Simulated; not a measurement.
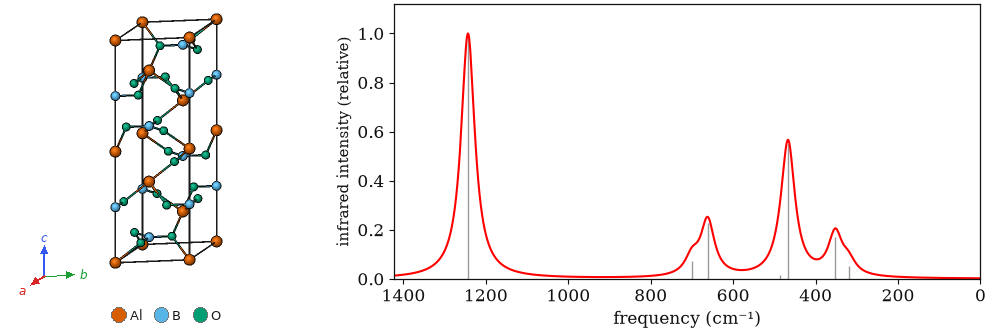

Calculation: perturbation theory at the zone centre of a relaxed insulator, optical modes (intensities summed over a level), dielectric tensors and Born charges, a negative frequency is imaginary, spin-unpolarised plane waves. Level: PBEsol.

- periodic directions: 3
- potentials: PAW
- wave cutoff: 420 eV
- k mesh: 6×6×6

The given structure:
```cif
data_structure
_symmetry_space_group_name_H-M 'P 1'
_symmetry_Int_Tables_number 1
_cell_length_a 5.2581
_cell_length_b 5.2581
_cell_length_c 5.2581
_cell_angle_alpha 50.373
_cell_angle_beta 50.373
_cell_angle_gamma 50.373
_cell_volume 79.43
loop_
_atom_site_label
_atom_site_type_symbol
_atom_site_fract_x
_atom_site_fract_y
_atom_site_fract_z
_atom_site_occupancy
Al1 Al 0.50000 0.50000 0.50000 1
Al2 Al 0.00000 0.00000 0.00000 1
B1 B 0.75000 0.75000 0.75000 1
B2 B 0.25000 0.25000 0.25000 1
O1 O 0.75000 0.44125 0.05875 1
O2 O 0.44125 0.05875 0.75000 1
O3 O 0.94125 0.25000 0.55875 1
O4 O 0.25000 0.55875 0.94125 1
O5 O 0.55875 0.94125 0.25000 1
O6 O 0.05875 0.75000 0.44125 1
```

Infrared spectrum of the zone-centre phonons for AlBO₃, space group R-3c (No. 167). Lines are broadened by Lorentzians of 41 cm⁻¹ full width; the spectrum is scaled to its strongest line. These are zero-field (TO) frequencies; inactive modes don't show. The conventional cell is drawn beside the plot.

The strongest infrared line is at 1243.4 cm⁻¹, followed by 466.9 (55 % of it), 662.0 (23 % of it) and 352.3 (17 % of it).

Run time: the PBEsol phonon run behind this took 2.7 min on 4 threads of Intel Xeon at 2.5 GHz (Skylake/Cascade Lake), with a peak memory of 1.4 GiB. Command: `dft run input.yaml --threads 4 --pin off --max-ram 6451MiB --backend cpu --events-out ev --progress --plain --runs-dir out`. The host was shared, and the program was a development build.
